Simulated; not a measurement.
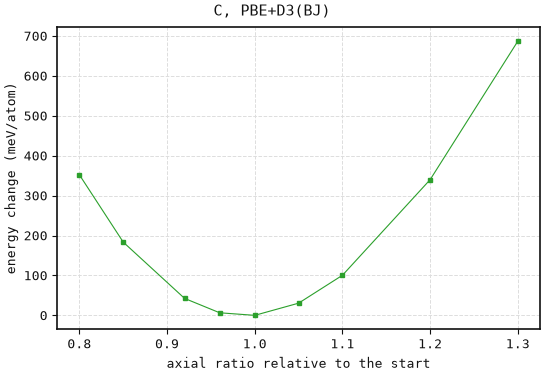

The picture above shows the energy change against relative axial ratio for C, space group R-3m (No. 166).

Starting cell:
```yaml
crystal:
  lattice:
    - [1.22803, 0.70900, 3.34701]
    - [-1.22803, 0.70900, 3.34701]
    - [0.00000, -1.41800, 3.34701]
  atoms:
    - { symbol: C, position: [0.16400, 0.16400, 0.16400] }
    - { symbol: C, position: [0.83600, 0.83600, 0.83600] }
```

Computed with an electronic-structure code: deformation of a crystal at fixed volume, lengths along the axis scaled against those across it, fractional coordinates fixed, by plane-wave density functional theory with PAW datasets, free energies less that of the undisturbed cell, pressure positive in compression; scalar-relativistic. Level: PBE with D3(BJ), no spin polarisation.

```csv
setting,value
wave cutoff,420 eV
k mesh,15×15×15
occupations,Gaussian
smearing width,0.05 eV
k shift,"(0, 0, 0) (mesh steps)"
start,as given
path,axial
axis direction,"(0, 0, 1) (Cartesian unit vector)"
```

From this curve and the settings, what does the calculation give for the pressure and gap on the k mesh at the same points?

The pressure rises from −48 GPa at relative axial ratio 0.80 to 92 GPa at 1.30, and changes sign near 0.99. The gap on the k mesh stays open and runs from 0.029 eV at relative axial ratio 0.80 to 0.211 eV at 1.30, with its largest value, 0.882 eV, at 0.96.

```tsv
axial ratio relative to the start	pressure (GPa)	gap on the k mesh (eV)
0.80	-48	0.029
0.85	-37	0.415
0.92	-19	0.834
0.96	-8	0.882
1.00	3	0.750
1.05	18	0.610
1.10	33	0.496
1.20	63	0.324
1.30	92	0.211
```

Keep in mind: odd k mesh can miss points on the zone edge; reference crystal is not relaxed; the atomic fractions, and in a volume scan the shape, are frozen while scaling, which makes layered, chain and framework solids too stiff.

Timing: 9 of the runs behind this (PBE+D3(BJ) single point; inputs of 2 atoms) took 2.2 to 5.5 s of wall time each (median 3.9 s), on one thread (processor not recorded). The program was a development build.
